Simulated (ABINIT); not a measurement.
Geometry relaxation, with input and output: TmSb (part 1 of 3)

System: TmSb (Fm-3m, 2 atoms in the cell).
Method: Kohn-Sham DFT of a periodic cell, PBEsol, JTH PAW PBE v2.0, spin-polarised (ABINIT 10.8.3).

The structure derives from an entry of the Crystallography Open Database.

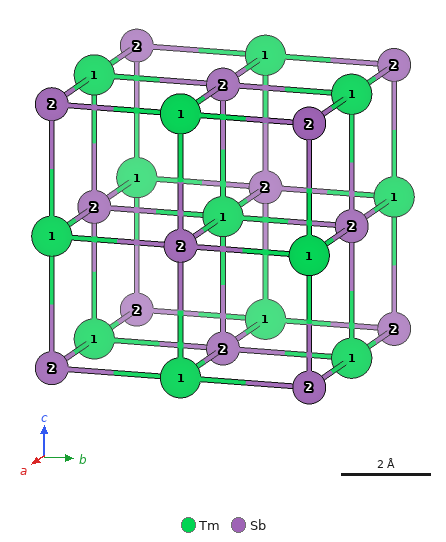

Fig. 1: The starting structure (ball-and-stick view of the cell 4 times as large as that of the calculation, set on its symmetry axes, seen slightly off an axis; atoms are numbered from 1 in the order of the input).

### Results in brief

- outcome: converged
- space group (tolerance 0.01 Å): Fm-3m (225)
- electrons treated: 38
- free energy: −8243.2801 eV
- Fermi energy: 4.357 eV
- gap on the k-point mesh: none (metallic)
- net moment of the cell: 1.55 μB
- pressure: 0.00 GPa
- final volume: 57.61 Å³
- largest force (length of the vector) at the end: under 0.001 eV/Å
- final cell: a = 4.335 Å, b = 4.335 Å, c = 4.335 Å, α = 60.00°, β = 60.00°, γ = 60.00°
- hardware: 1 thread of AMD EPYC (Zen 3), 64 GiB of memory available, shared host
- wall time: 9.4 min
- peak memory: 0.23 GiB

### The input
```
# Pseudopotentials
pp_dirpath "./"
pseudos "Tm.GGA_PBE-JTH.xml, Sb.GGA_PBE-JTH.xml"

# Structure
acell 4.3171697419 4.3171697419 4.3171697419 Angstrom
rprim
     0.0000000000     0.7071067812     0.7071067812
     0.7071067812     0.0000000000     0.7071067812
     0.7071067812     0.7071067812     0.0000000000
ntypat 2
znucl 69 51
natom 2
typat 1 2
chkprim 0
chksymtnons 0
tolsym 1.0e-6
xred
            1/2            1/2            1/2
            0.0            0.0            0.0

# Plane-wave basis
ecut 20.0
pawecutdg 40.0
pawxcdev 0
ecutsm 0.5

# k points
kptopt 1
ngkpt 6 6 6
nshiftk 1
shiftk 0.0 0.0 0.0

# Exchange and correlation
ixc -116133

# Bands and occupations
nband 27
occopt 3
tsmear 0.05 eV

# Spin
nsppol 2
spinat
     0.0000000000     0.0000000000     2.0000000000
     0.0000000000     0.0000000000     0.0000000000

# SCF cycle
nstep 80
tolvrs 1.0e-10

# Output
iomode 3
prteig 0
prtebands 0
prtwf 0
prtden 0

# Relaxation
ionmov 2
optcell 2
ntime 50
tolmxf 2.0e-5
dilatmx 1.08
```

Command:
```bash
abinit run.abi > log 2>&1
```

### The program's output
```
.Version 10.8.3 of ABINIT
 Symmetries : space group Fm -3 m (#225); Bravais cF (face-center cubic)
================================================================================
 Values of the parameters that define the memory need of the present run
     intxc =       0    ionmov =       2      iscf =      17    lmnmax =      32
     lnmax =       8     mgfft =      36  mpssoang =       4    mqgrid =    3001
     natom =       2  nloc_mem =       2    nspden =       2   nspinor =       1
    nsppol =       2      nsym =      48    n1xccc =       1    ntypat =       2
    occopt =       3   xclevel =       2
       mpw =        2079          nfft =       46656          nkpt =          16
 PAW method is used; the additional fine FFT grid is defined by:
   mgfftf=        54    nfftf =    157464
================================================================================
================================================================================

--------------------------------------------------------------------------------
------------- Echo of variables that govern the present computation ------------
--------------------------------------------------------------------------------
 -outvars: echo values of preprocessed input variables --------
            acell      8.1582684512E+00  8.1582684512E+00  8.1582684512E+00 Bohr
              amu      1.68934210E+02  1.21753000E+02
          chkprim           0
      chksymtnons           0
          dilatmx      1.08000000E+00
             ecut      2.00000000E+01 Hartree
           ecutsm      5.00000000E-01 Hartree
           ionmov           2
              ixc     -116133
         kptrlatt        6    0    0      0    6    0      0    0    6
          kptrlen      4.89496107E+01
            natom           2
            nband          27
            ngfft          36      36      36
          ngfftdg          54      54      54
             nkpt          16
           nspden           2
           nsppol           2
            nstep          80
             nsym          48
            ntime          50
           ntypat           2
           occopt           3
          optcell           2
        pawecutdg      4.00000000E+01 Hartree
         pawxcdev           0
           prtden           0
        prtebands           0
           prteig           0
            prtwf           0
            rprim      0.0000000000E+00  7.0710678120E-01  7.0710678120E-01
                       7.0710678120E-01  0.0000000000E+00  7.0710678120E-01
                       7.0710678120E-01  7.0710678120E-01  0.0000000000E+00
          spgroup         225
           spinat      0.0000000000E+00  0.0000000000E+00  2.0000000000E+00
                       0.0000000000E+00  0.0000000000E+00  0.0000000000E+00
           tolmxf      2.00000000E-05
           tolsym      1.00000000E-06
           tolvrs      1.00000000E-10
           tsmear      1.83746611E-03 Hartree
            typat      1  2
           useylm           1
           xangst      3.0527000001E+00  3.0527000001E+00  3.0527000001E+00
                       0.0000000000E+00  0.0000000000E+00  0.0000000000E+00
            xcart      5.7687669447E+00  5.7687669447E+00  5.7687669447E+00
                       0.0000000000E+00  0.0000000000E+00  0.0000000000E+00
             xred      5.0000000000E-01  5.0000000000E-01  5.0000000000E-01
                       0.0000000000E+00  0.0000000000E+00  0.0000000000E+00
            znucl       69.00000   51.00000

================================================================================

 chkinp: Checking input parameters for consistency.

================================================================================
== DATASET  1 ==================================================================

--- !DatasetInfo
iteration_state: {dtset: 1, }
dimensions: {natom: 2, nkpt: 16, mband: 27, nsppol: 2, nspinor: 1, nspden: 2, mpw: 2079, }
cutoff_energies: {ecut:  20.0, pawecutdg:  40.0, }
electrons: {nelect:   3.80000000E+01, charge:   0.00000000E+00, occopt:   3.00000000E+00, tsmear:   1.83746611E-03, }
meta: {optdriver: 0, ionmov: 2, optcell: 2, iscf: 17, paral_kgb: 0, }
...

 Real(R)+Recip(G) space primitive vectors, cartesian coordinates (Bohr,Bohr^-1):
 R(1)=  0.0000000  5.7687669  5.7687669  G(1)= -0.0866736  0.0866736  0.0866736
 R(2)=  5.7687669  0.0000000  5.7687669  G(2)=  0.0866736 -0.0866736  0.0866736
 R(3)=  5.7687669  5.7687669  0.0000000  G(3)=  0.0866736  0.0866736 -0.0866736
 Unit cell volume ucvol=  3.8395381E+02 bohr^3
 Angles (23,13,12)=  6.00000000E+01  6.00000000E+01  6.00000000E+01 degrees

 Coarse grid specifications (used for wave-functions):

 getcut: wavevector=  0.0000  0.0000  0.0000  ngfft=  36  36  36
         ecut(hartree)=     23.328   => boxcut(ratio)=   2.02955

 Fine grid specifications (used for densities):

 getcut: wavevector=  0.0000  0.0000  0.0000  ngfft=  54  54  54
         ecut(hartree)=     46.656   => boxcut(ratio)=   2.15341

--- Pseudopotential description ------------------------------------------------
- pspini: atom type   1  psp file is ./Tm.GGA_PBE-JTH.xml
 Pseudopotential format is: paw10
 basis_size (lnmax)=  8 (lmn_size= 32), orbitals=   0   0   1   1   2   2   3   3
 Spheres core radius: rc_sph= 2.51095758
 Shapefunction is SIN type: shapef(r)=[sin(pi*r/rshp)/(pi*r/rshp)]**2
 Radius for shape functions =  2.31770650
 Compensation charge density is not taken into account in XC energy/potential

- pspini: atom type   2  psp file is ./Sb.GGA_PBE-JTH.xml
 Pseudopotential format is: paw10
 basis_size (lnmax)=  6 (lmn_size= 18), orbitals=   0   0   1   1   2   2
 Spheres core radius: rc_sph= 2.40089151
 Shapefunction is BESSEL type: shapef(r,l)=aa(1,l)*jl(q(1,l)*r)+aa(2,l)*jl(q(2,l)*r)
 Radius for shape functions =  2.00542650
 Compensation charge density is not taken into account in XC energy/potential

   4.34859238E+03                                ecore*ucvol(ha*bohr**3)
--------------------------------------------------------------------------------

================================================================================

=== [ionmov= 2] Broyden-Fletcher-Goldfarb-Shanno method (forces)
================================================================================

--- Iteration: ( 1/50) Internal Cycle: (1/1)
--------------------------------------------------------------------------------

---SELF-CONSISTENT-FIELD CONVERGENCE--------------------------------------------

--- !BeginCycle
iteration_state: {dtset: 1, itime: 1, icycle: 1, }
solver: {iscf: 17, nstep: 80, nline: 4, wfoptalg: 10, }
tolerances: {tolvrs: 1.00E-10, }
...

     iter   Etot(hartree)      deltaE(h)  residm     nres2   difmagsph maxmagsph
 ETOT  1  -301.32915945227    -3.013E+02 9.057E+00 2.074E+03 1.069E+00 1.069E+00
 ETOT  2  -324.84982083314    -2.352E+01 1.183E+00 2.894E+03 9.332E-01 1.354E-01
 ETOT  3  -307.49537907061     1.735E+01 9.108E-01 1.172E+03 1.627E-01 2.981E-01
 ETOT  4  -306.08278111671     1.413E+00 5.673E-02 7.567E+02 1.366E-01 1.616E-01
 ETOT  5  -303.75223846824     2.331E+00 1.337E-01 2.316E+02 1.576E-01 5.449E-02
 ETOT  6  -310.69427784700    -6.942E+00 2.834E+00 4.047E+03 6.601E-02 7.002E-02
 ETOT  7  -307.74688623714     2.947E+00 5.144E-01 4.117E+03 4.533E-02 1.153E-01
 ETOT  8  -302.88819474912     4.859E+00 2.830E+00 2.535E+02 7.298E-01 8.452E-01
 ETOT  9  -303.26133456563    -3.731E-01 3.932E+00 1.298E+02 8.233E-01 2.189E-02
 ETOT 10  -302.96083122122     3.005E-01 1.064E+00 4.707E+01 6.152E-02 8.341E-02
[... 45 further cycles ...]
 ETOT 56  -302.93490131546    -1.307E-10 6.540E-05 8.415E-08 4.706E-05 1.465E+00
 ETOT 57  -302.93490131545     8.242E-12 5.349E-05 4.964E-08 6.086E-06 1.465E+00
 ETOT 58  -302.93490131561    -1.633E-10 4.934E-05 3.803E-08 6.217E-06 1.465E+00
 ETOT 59  -302.93490131533     2.881E-10 3.998E-05 2.583E-08 2.189E-06 1.465E+00
 ETOT 60  -302.93490131530     2.780E-11 3.649E-05 1.555E-09 3.041E-05 1.465E+00
 ETOT 61  -302.93490131533    -3.689E-11 2.938E-05 1.060E-08 1.234E-05 1.465E+00
 ETOT 62  -302.93490131534    -5.627E-12 2.658E-05 2.584E-08 1.034E-05 1.465E+00
 ETOT 63  -302.93490131526     8.248E-11 2.131E-05 7.973E-10 3.088E-05 1.465E+00
 ETOT 64  -302.93490131526     1.307E-12 1.916E-05 7.077E-10 1.937E-07 1.465E+00
 ETOT 65  -302.93490131526    -3.411E-13 1.533E-05 5.134E-11 3.543E-06 1.465E+00

 At SCF step   65       nres2   =  5.13E-11 < tolvrs=  1.00E-10 =>converged.

 Cartesian components of stress tensor (hartree/bohr^3)
  sigma(1 1)= -2.27697637E-05  sigma(3 2)=  0.00000000E+00
  sigma(2 2)= -2.27697637E-05  sigma(3 1)=  0.00000000E+00
  sigma(3 3)= -2.27697637E-05  sigma(2 1)=  0.00000000E+00

--- !ResultsGS
iteration_state: {dtset: 1, itime: 1, icycle: 1, }
comment   : Summary of ground state results
lattice_vectors:
- [  0.0000000,   5.7687669,   5.7687669, ]
- [  5.7687669,   0.0000000,   5.7687669, ]
- [  5.7687669,   5.7687669,   0.0000000, ]
lattice_lengths: [   8.15827,    8.15827,    8.15827, ]
lattice_angles: [ 60.000,  60.000,  60.000, ] # degrees, (23, 13, 12)
lattice_volume:   3.8395381E+02
convergence: {deltae: -3.411E-13, res2:  5.134E-11, residm:  1.533E-05, diffor: null, }
etotal    :  -3.02934901E+02
entropy   :   0.00000000E+00
fermie    :   1.63868116E-01
cartesian_stress_tensor: # hartree/bohr^3
- [ -2.27697637E-05,   0.00000000E+00,   0.00000000E+00, ]
- [  0.00000000E+00,  -2.27697637E-05,   0.00000000E+00, ]
- [  0.00000000E+00,   0.00000000E+00,  -2.27697637E-05, ]
pressure_GPa:   6.6991E-01
xred      :
- [  5.0000E-01,   5.0000E-01,   5.0000E-01, Tm]
- [  0.0000E+00,   0.0000E+00,   0.0000E+00, Sb]
cartesian_forces: # hartree/bohr
- [ -0.00000000E+00,  -0.00000000E+00,  -0.00000000E+00, ]
- [ -0.00000000E+00,  -0.00000000E+00,  -0.00000000E+00, ]
force_length_stats: {min:   0.00000000E+00, max:   0.00000000E+00, mean:   0.00000000E+00, }
...

 Integrated electronic and magnetization densities in atomic spheres:
 ------------------------------------------------------------------------------------------------------------
 Radius=ratsph(iatom), smearing ratsm=  0.0000. Diff(up-dn)=approximate z local magnetic moment.
    Atom    Radius    up_density   dn_density  Total(up+dn)  Diff(up-dn)
    1 Tm   2.51096    11.120789     9.655600     20.776389     1.465189
    2 Sb   2.40089     6.316904     6.288890     12.605795     0.028014
 ------------------------------------------------------------------------------------------------------------
  Sum:                17.437694    15.944490     33.382184     1.493203
 Total magnetization (from the atomic spheres):                1.493203
 Total magnetization (exact up - dn):                          1.546759

---OUTPUT-----------------------------------------------------------------------

 Cartesian coordinates (xcart) [bohr]
  5.76876694472676E+00  5.76876694472677E+00  5.76876694472677E+00
  0.00000000000000E+00  0.00000000000000E+00  0.00000000000000E+00
 Reduced coordinates (xred)
  5.00000000000000E-01  5.00000000000000E-01  5.00000000000000E-01
  0.00000000000000E+00  0.00000000000000E+00  0.00000000000000E+00
 Cartesian forces (fcart) [Ha/bohr]; max,rms= 0.00000E+00 0.00000E+00 (free atoms)
 -0.00000000000000E+00 -0.00000000000000E+00 -0.00000000000000E+00
 -0.00000000000000E+00 -0.00000000000000E+00 -0.00000000000000E+00
 Gradient of E wrt nuclear positions in reduced coordinates (gred)
  0.00000000000000E+00  0.00000000000000E+00  0.00000000000000E+00
  0.00000000000000E+00  0.00000000000000E+00  0.00000000000000E+00
 Scale of Primitive Cell (acell) [bohr]
  8.15826845124699E+00  8.15826845124699E+00  8.15826845124699E+00
 Real space primitive translations (rprimd) [bohr]
  0.00000000000000E+00  5.76876694472677E+00  5.76876694472677E+00
  5.76876694472677E+00  0.00000000000000E+00  5.76876694472677E+00
  5.76876694472677E+00  5.76876694472677E+00  0.00000000000000E+00
 Unitary Cell Volume (ucvol) [Bohr^3]=  3.83953806717937E+02
 Angles (23,13,12)= [degrees]
  6.00000000000000E+01  6.00000000000000E+01  6.00000000000000E+01
 Lengths [Bohr]
  8.15826845140220E+00  8.15826845140220E+00  8.15826845140220E+00
 Stress tensor in cartesian coordinates (strten) [Ha/bohr^3]
 -2.27697637075405E-05  0.00000000000000E+00  0.00000000000000E+00
  0.00000000000000E+00 -2.27697637075371E-05  0.00000000000000E+00
  0.00000000000000E+00  0.00000000000000E+00 -2.27697637075475E-05
 Total energy (etotal) [Ha]= -3.02934901315256E+02

--- Iteration: ( 2/50) Internal Cycle: (1/1)
--------------------------------------------------------------------------------

---SELF-CONSISTENT-FIELD CONVERGENCE--------------------------------------------

--- !BeginCycle
iteration_state: {dtset: 1, itime: 2, icycle: 1, }
solver: {iscf: 17, nstep: 80, nline: 4, wfoptalg: 10, }
tolerances: {tolvrs: 1.00E-10, }
...
```
